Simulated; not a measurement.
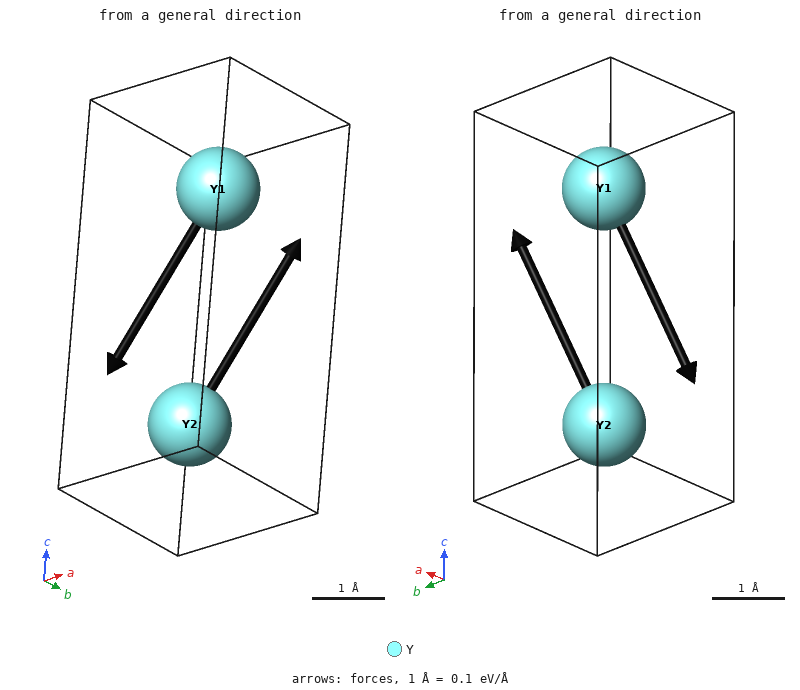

The image is a spheres-only drawing of a crystal, viewed from two general directions. The lines enclose the cell (the run's own, in a reduced setting); boundary atoms appear with their images. The arrows are the computed forces on the atoms.

System: Y. Results below were computed with an electronic-structure code, DFT PBE, scalar-relativistic, plane waves, PAW; the settings were plane waves up to 420 eV, k-points about 0.17 Å⁻¹ apart, Gaussian smearing of 0.1 eV, no spin polarisation.

Q: Is the structure at rest?

A: No. The atoms still feel forces of up to about 0.25 eV/Å, far above a usual threshold of 0.01 to 0.03 eV/Å.

Q: Identify the atom with the maximum force.

A: Y1 and Y2, about 0.25 eV/Å.

The cell started as a structure as deposited in the Crystallography Open Database. The cell was then strained or its atoms displaced on purpose. It was run through an electronic-structure code as a DFT input.

Cost: the PBE single point behind this (2 atoms in its input) took 60 s (wall time) on one thread (processor not recorded). Launch command: `dft run input.yaml --threads 1 --pin off --max-ram 1331MiB --backend cpu --events-out ev --progress --plain --runs-dir out`. The program was a development build.
